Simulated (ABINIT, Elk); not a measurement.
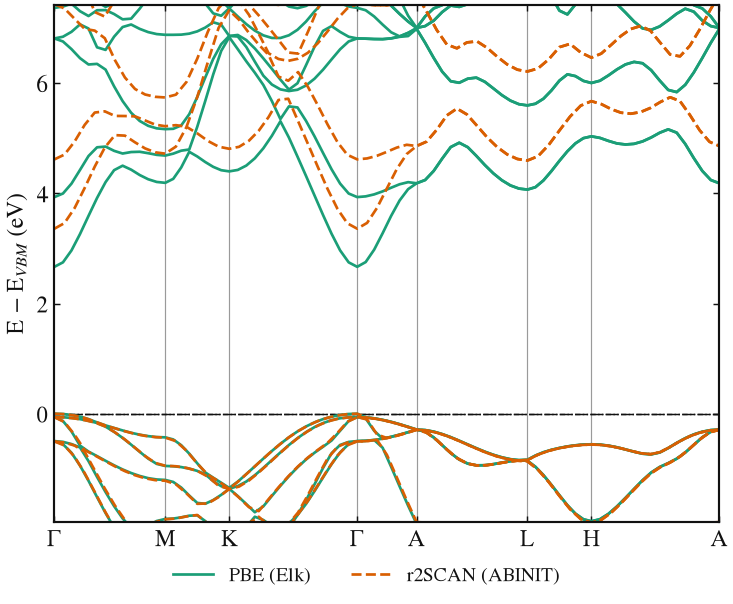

Band structures of wurtzite MgSe, space group P6_3mc, 4 atoms in the cell (a = 4.221 Å, c = 6.817 Å (hexagonal axes)), by two methods on the same cell. Each is counted from its own valence-band top.

Question: What changes from one method to the other?

Answer: PBE (Elk) gives a gap of 2.67 eV along the path and r2SCAN (ABINIT) gives a gap of 3.36 eV along the path.

Settings. PBE (Elk): all-electron APW+lo, no spin polarisation, no spin-orbit coupling, 7×7×4 k mesh, Fermi-Dirac smearing of 0.05 eV (Elk 11.2.3 (patched build)). r2SCAN (ABINIT): JTH PAW PBE v2.0, no spin polarisation, no spin-orbit coupling, 7×7×4 k mesh, 626 eV cutoff, Fermi-Dirac smearing of 0.05 eV (ABINIT 10.8.3 (patched build)).

Bands are joined in order of energy. The two runs differ in program as well. Spin-orbit coupling is left out, which matters for Se. LDA, GGA and most meta-GGA functionals understate gaps. The usual form of MgSe is rocksalt. r2SCAN (ABINIT): the PAW data sets were made with another functional.

Wall time with 4 atoms in the input: r2SCAN band structure in ABINIT, 8.2 min on one thread of Arm Neoverse V2. The hosts were shared with other jobs, which can slow a run.
